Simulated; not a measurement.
# CdO (P6_3mc): equation of state

How stiff is CdO in PBE, and what volume does it want? The cell is scaled to several volumes.

Everything below comes from runs of the program. Logs are shortened: lines on timing, memory, paths and dates and some standing lists are left out, and cuts for length are marked.

## 1. The structure

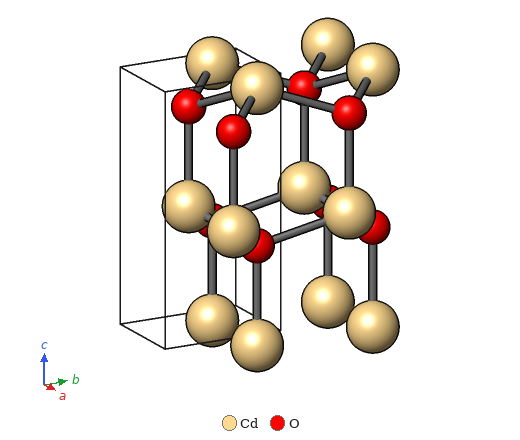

The structure, seen slightly off an axis (cadmium orange, oxygen red).

Measurements of this composition are mostly on another form, of space group No. 225.

## 2. Equation of state, PBE

Potentials or basis: all-electron LAPW, scalar-relativistic.

This step only gathers the single runs of the series.

What came out:

* Equilibrium volume: 16.91 Å³/atom
* Bulk modulus at fixed shape and positions: 93 GPa
* Pressure derivative of the bulk modulus: 4.6

Energy against volume, from the lowest point:
```csv
volume (Å³/atom),energy (meV/atom)
15.480,40.97
15.809,23.22
16.139,10.84
16.468,3.27
16.797,0.00
17.127,0.59
17.456,4.63
```

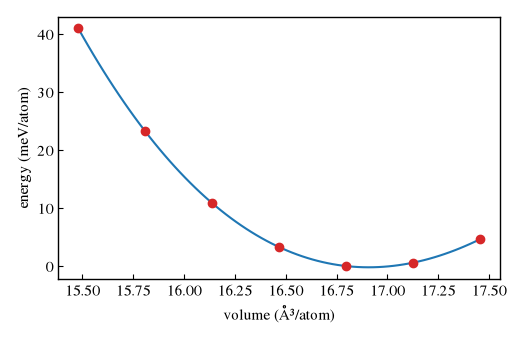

Energy against volume with the fitted curve.

Caveat: the cell was scaled at fixed shape and fractional positions, which overstates the stiffness of a crystal with free parameters, most of all of layers and chains.

Timing: a run of the PBE equation of state behind this (4 atoms in its input) took 2.3 min (wall time) on 2 threads of Intel Xeon Platinum 8488C (Sapphire Rapids). The host was shared, and the program was a development build.
